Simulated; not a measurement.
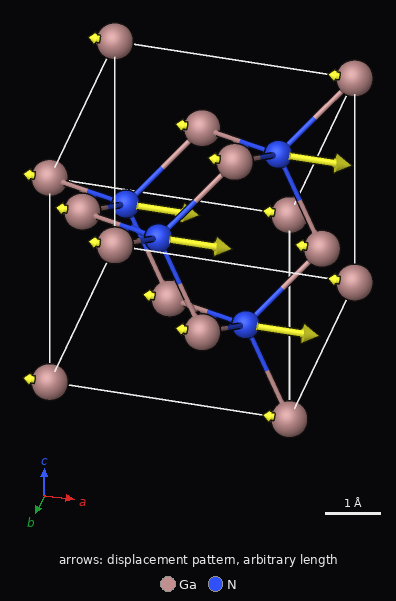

The lowest optical mode of crystalline GaN relaxed at −3 GPa, space group F-43m (No. 216), at the zone centre. Displacements are drawn as yellow arrows; their common scale and sign are arbitrary. Style: ball-and-stick. Shown: the conventional cell (4 times the calculation's cell), from a free direction. Lengths and directions refer to the drawn axes.

The calculation used an electronic-structure code, DFT PBE, scalar-relativistic, plane waves, PAW. Set-up: plane-wave cutoff 420 eV; k-point mesh 10 × 10 × 10; occupations fixed; target pressure -3 GPa; no spin polarisation.

Frequencies are those without the non-analytic (LO–TO) term.

> Is the structure stable against all modes at this point?

Yes: this softest mode has a real frequency, and so have all others here. That speaks for this wave vector alone: the rest of the zone isn't judged here. This is the T₂ mode (triply degenerate; one member of the set is drawn) at 15.1 THz, the only optical level, infrared- and Raman-active by symmetry. The N sublattice moves against the Ga sublattice, along a; the kinetic energy is shared as N 83 %, Ga 17 %. Its infrared intensity is 43 (D/Å)²/amu for the set. The value is the transverse one; the longitudinal partner lies at 675 cm⁻¹.

Time and hardware: the PBE phonon run behind this needed 55 s of wall time on one thread of Arm Neoverse V2, with a peak memory of 0.53 GiB. The command was `dft run input.yaml --threads 1 --pin off --max-ram 3072MiB --backend cpu --events-out ev --progress --plain --runs-dir out`. The host was shared with other jobs. The program was a development build.
